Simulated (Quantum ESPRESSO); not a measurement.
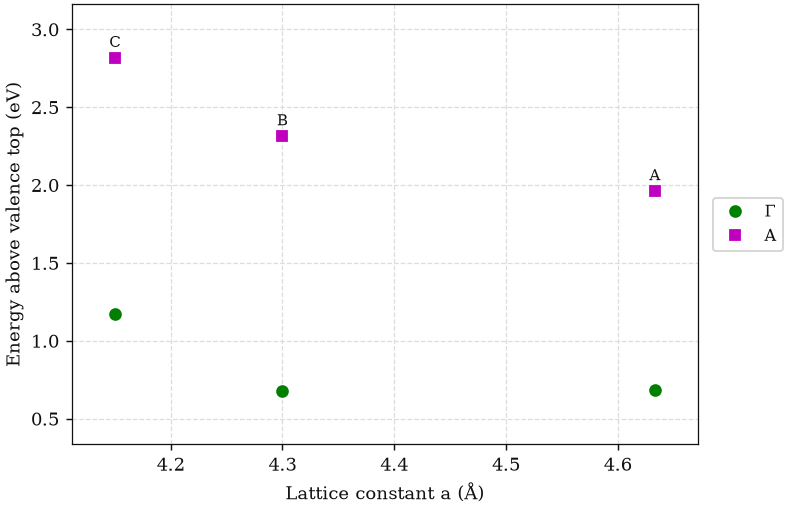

Lowest conduction level at each named k point, counted from the valence-band top at Γ, for three wurtzite crystals against the lattice constant, each in its database cell. All by Quantum ESPRESSO with PBE, without spin-orbit coupling, no moments; potentials: SSSP 1.3 efficiency PBE.

Which letter is which compound? They are CdTe, CdS and CdSe.

Answer. A is CdTe; B is CdSe; C is CdS.

How does the value at Γ change from S to Te?

Answer. CdS 1.17, CdSe 0.68 and CdTe 0.69 eV: it falls by 0.48 eV overall, and CdSe and CdTe lie too close to rank.

With the valence top at Γ, which of these have their lowest conduction level there too?

Answer. CdS, CdSe and CdTe (direct among these points).

```csv
compound,a (Å),k mesh,Γ (eV),A (eV)
CdS,4.150,7×7×4,1.17,2.82
CdSe,4.300,7×7×4,0.68,2.31
CdTe,4.633,7×7×4,0.69,1.96
```

LDA, GGA and most meta-GGA functionals understate gaps. Spin-orbit coupling is left out, which matters for Te and Se. The usual form of CdTe is zincblende. The cells aren't all at rest for this functional, so they lie at different pressures.

Run times: 3 timed runs behind this (PBE single point; inputs of 4 atoms) took 95 s to 2.3 min of wall time each, on one thread of Arm Neoverse V1. The hosts were shared with other jobs. Quantum ESPRESSO was version 7.5.
